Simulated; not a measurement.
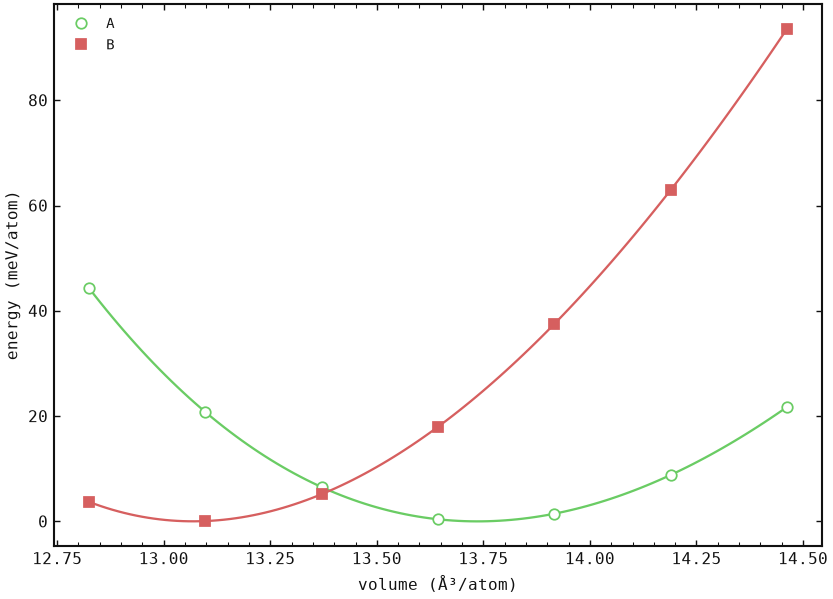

The figure compares two calculations of the energy against volume, each curve from its own zero. The first is for CuPt, space group R-3m (No. 166).

The cell holds 2 atoms.

Method: plane-wave DFT, no spin polarisation; energies at scaled volumes of the given cell, shape and fractions fixed, counted from the fit's minimum, third-order Birch-Murnaghan fit. Level: HSE06.

```tsv
setting	value
k mesh	8×8×8
occupations	Fermi–Dirac
smearing width	0.05 eV
potentials	built-in PAW
wave cutoff	420 eV
density cutoff	1680 eV
```

In the second, the level changes from HSE06 to LDA. The second calculation uses k mesh 11×11×11.

**Which of A and B is the second calculation, and what did the change do?**

B. The equilibrium volume falls from 13.74 to 13.07 Å³/atom (−4.9 %) and the bulk modulus rises from 202 to 249 GPa (+23 %).

For HSE06, limits of the calculation: coarse k mesh; spin-orbit coupling left out, heavy elements; the atomic fractions, and in a volume scan the shape, are frozen while scaling, which makes layered, chain and framework solids too stiff.

For LDA, limits of the calculation: spin-orbit coupling left out, heavy elements; the atomic fractions, and in a volume scan the shape, are frozen while scaling, which makes layered, chain and framework solids too stiff.

V0 and the bulk modulus come from third-order Birch–Murnaghan fits.

Time and hardware: 16 timed runs behind this (inputs of 2 atoms) took 4.5 s to 5.5 min of wall time each (median 35 s), on 1 to 2 threads of AMD EPYC 7R13 (Zen 3) or Intel Xeon at 2.3 GHz, plus one NVIDIA H100 GPU for 7 of the runs. Among them: LDA single point (7 runs), 4.5 to 8.3 s each on one thread; HSE06 equation of state, 5.5 min on 2 threads. The times give a sense of scale, and aren't a controlled comparison. The hosts were shared, and the program was a development build.
